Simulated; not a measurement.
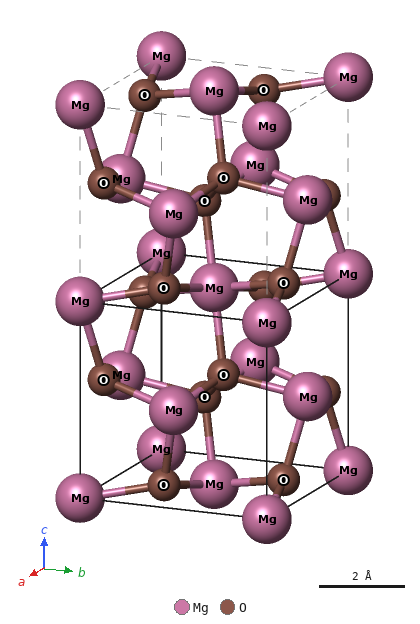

View slightly off an axis, drawn as a ball-and-stick model. Shown are 1×1×2 repeats of the conventional unit cell, one of them outlined in solid lines.

The solid is MgO2. Its lattice is primitive cubic, its space group Pa-3 (No. 205). Structure type: pyrite. The cell holds 12 atoms (4 Mg, 8 O), Z = 4. Taking every contact within bonding distance, one finds Mg 6 and O 4.

Provenance: a structure listed in the Materials Project. Earlier steps of the study may have refined or changed the cell and positions. It was run through an electronic-structure code as a DFT input.

At this level of theory the cell isn't at rest (compressed, at 6 GPa), so its distances can differ from those at equilibrium, the more so the softer the solid.

The PBE single point behind this (12 atoms in its input) took 3.4 s of wall time on one thread of Arm Neoverse V2, with a peak memory of 0.32 GiB. The host was shared with other jobs. The program was a development build.
